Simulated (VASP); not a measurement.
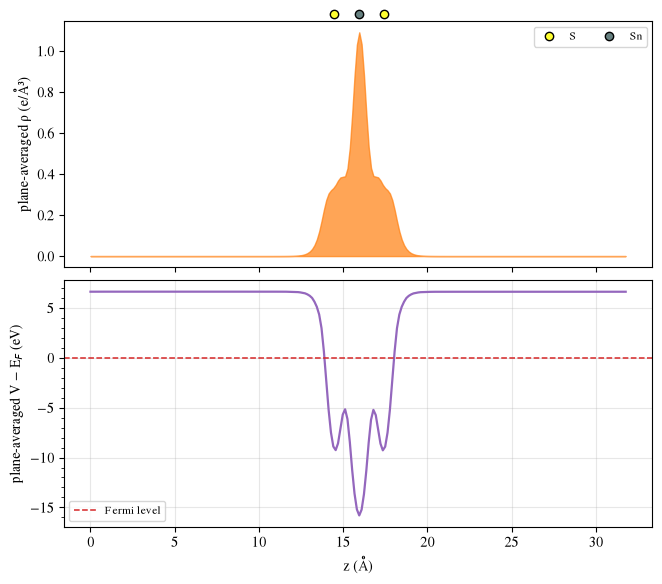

Figure. SnS₂ (slab). Plane average of the electrostatic potential (local pseudopotential plus Hartree) felt by an electron and of the valence charge density (pseudo) across the slab. Circles mark the heights of the atoms.

The calculation used Kohn-Sham DFT of a periodic cell, PBE with D3(BJ), VASP PAW PBE potentials, recommended in VASP.

The density is the valence pseudo-density of a PAW calculation; it isn't the true density close to the nuclei.

How far above the Fermi level of the calculation is the vacuum level?

Answer. 6.6 eV. The slab has a gap, so the Fermi level lies inside it and this isn't a work function in the metallic sense.

What are the slab's thickness and the vacuum gap?

Answer. The outermost nuclei are 3.0 Å apart, in 3 atomic planes; the empty part of the cell is 29.0 Å wide.

Run time: the PBE+D3(BJ) single point behind this (3 atoms in its input) took 84 s of wall time on one MPI rank of Intel Xeon 6975P-C (Granite Rapids). The command was `mpirun -np 1 vasp_std > vasp.out`. The host was shared, so the time is rough.
